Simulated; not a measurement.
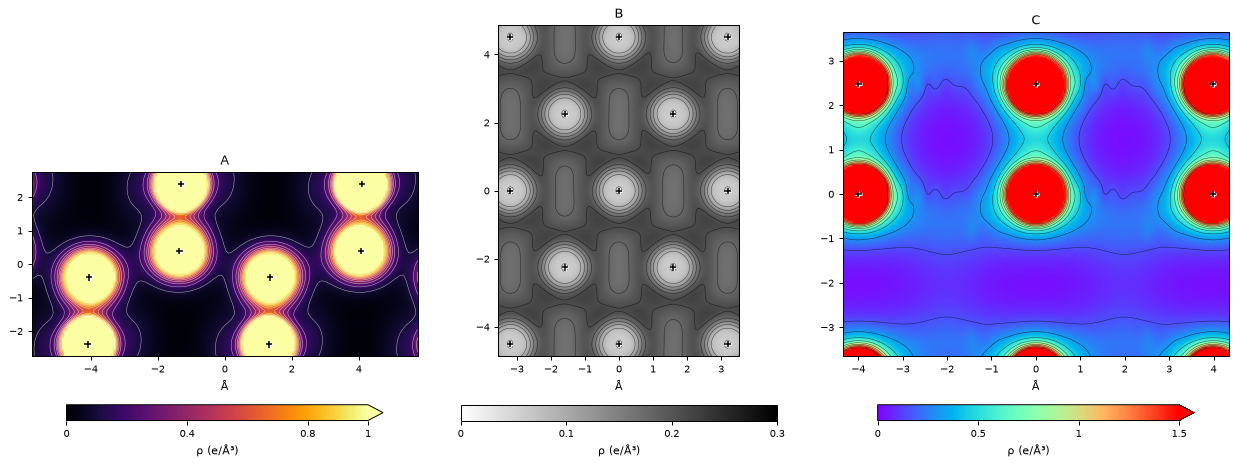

The valence electron density of 3 systems, each on a plane through atoms (crosses mark nuclei in the plane).

These are results of DFT r2SCAN, scalar-relativistic, plane waves, PAW, not measurements.

System 1: Al, the (011) plane of the conventional cell. Space group I4mm; a structure from a database of computed crystals, not necessarily the ambient phase; changed on purpose from its base cell (atom 1 (Al) moved +0.080 A along Cartesian [0 0 1]); not relaxed (largest force 0.4 eV/Å).

```xyz
16
Lattice="-6.3775 0.0000 0.0000 0.0000 6.3775 0.0000 0.0000 0.0000 -6.3775" Properties=species:S:1:pos:R:3 pbc="T T T"
Al    0.0000    0.0000   -3.1088
Al   -3.1887    3.1887   -6.2975
Al   -1.5944    4.7831   -1.5944
Al   -4.7831    1.5944   -4.7831
Al   -1.5944    1.5944   -1.5944
Al   -4.7831    4.7831   -4.7831
Al   -3.1887    0.0000    0.0000
Al    0.0000    3.1887   -3.1887
Al   -4.7831    1.5944   -1.5944
Al   -1.5944    4.7831   -4.7831
Al    0.0000    0.0000    0.0000
Al   -3.1887    3.1887   -3.1887
Al    0.0000    3.1887    0.0000
Al   -3.1887    0.0000   -3.1887
Al   -1.5944    1.5944   -4.7831
Al   -4.7831    4.7831   -1.5944
```

System 2: TiO2, the (010) plane of the conventional cell. Space group C2/c; a structure from a database of computed crystals, not necessarily the ambient phase; computed pressure about −6 GPa in this cell; computed without spin polarisation.

System 3: Ge, the (010) plane of the conventional cell. Space group Cmcm; a structure from a database of computed crystals, not necessarily the ambient phase; changed on purpose from its base cell (strain +0.0050 x Voigt [0, 1, 0, 0, 0, 0], atoms carried along).

```
Ge
1.0
     3.99565    0.00000    0.00000
     0.00000    6.95527    0.00000
     0.00000    0.00000    6.60271
Ge
8
Cartesian
  1.9978 1.1592 0.4158
  0.0000 4.6369 0.4158
  0.0000 2.3184 3.7172
  1.9978 5.7960 3.7172
  1.9978 1.1592 2.8855
  0.0000 4.6369 2.8855
  0.0000 2.3184 6.1869
  1.9978 5.7960 6.1869
```

Which map belongs to which system?

Panel A is system 2, TiO2: the plane holds Ti and O. Ti–O (2.00 Å): ρ is about 0.64 e/Å³ halfway. Panel B is system 1, Al: the plane holds Al. Al–Al (2.76 Å): ρ is about 0.21 e/Å³ halfway. Panel C is system 3, Ge: the plane holds Ge. Ge–Ge (2.47 Å): ρ at the midpoint is about 0.49 e/Å³.

Time and hardware: 3 timed runs behind this (r2SCAN single point; inputs of 4 to 8 atoms) took 17 s to 2.2 min of wall time each, on one thread of Arm Neoverse V1 or Intel Xeon 6975P-C (Granite Rapids). Launch command: `dft run input.yaml --threads 1 --pin off --max-ram 2560MiB --backend cpu --events-out ev --progress --plain --runs-dir out`. The hosts were shared, so the times are rough. The program was a development build.
